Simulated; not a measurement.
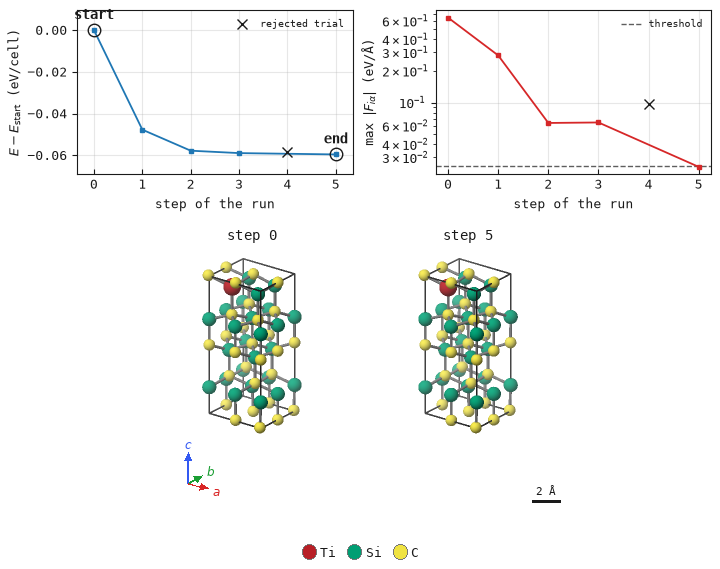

First and last geometry of a relaxation of a defect cell of composition TiSi₁₅C₁₆ (cell charge −1), with the history of the run. Style: ball-and-stick. Shown: the cell of the calculation, slightly off an axis.

Case: Ti on a Si site (b), charge -1, atoms relaxed at the host's cell.

Method: DFT r2SCAN, scalar-relativistic, plane waves, PAW. Settings: plane-wave cutoff 500 eV; k-point mesh 2 × 2 × 2; occupations gaussian; smearing width 0.01 eV; collinear spin; atoms relaxed in a fixed cell; force threshold 0.025 eV/Å; at most 45 steps.

### Read the history and describe the run.

It converged. The atom that moves furthest is the Ti atom (0.052 Å along [−1 0 −3]). Largest moves by element: Ti 0.052 Å, C 0.032 Å, Si 0.015 Å. The cell doesn't change. Among the contacts that change: C–Ti 2.035 → 2.003 Å, C–Si 1.888 → 1.860 Å, C–Si 1.867 → 1.841 Å, C–Si 1.830 → 1.842 Å. Bond angles that change, for instance: C–Ti–C 109.2° → 111.9°, C–Ti–C 109.7° → 107.2°, Ti–C–Si 107.3° → 109.7°. After 4 accepted moves (5 points after the start) the energy has fallen by 59.6 meV per cell of the calculation. The largest force component goes from 0.64 to 0.024 eV/Å. The line search rejected the trial step at point 4 of the run, counted from 0. Cost: 3.9 min on 8 threads of Intel(R) Xeon(R) Processor @ 2.50GHz (Skylake/Cascade Lake), with other jobs on the host, peak memory 2.7 GiB.

Limits of the set-up: the k-point mesh may be coarse for a cell with partly filled bands; the periodic images lie only 6.2 Å apart, so the values are limited by the cell's size; the cell is charged, on a uniform background, and energies carry no finite-size correction.
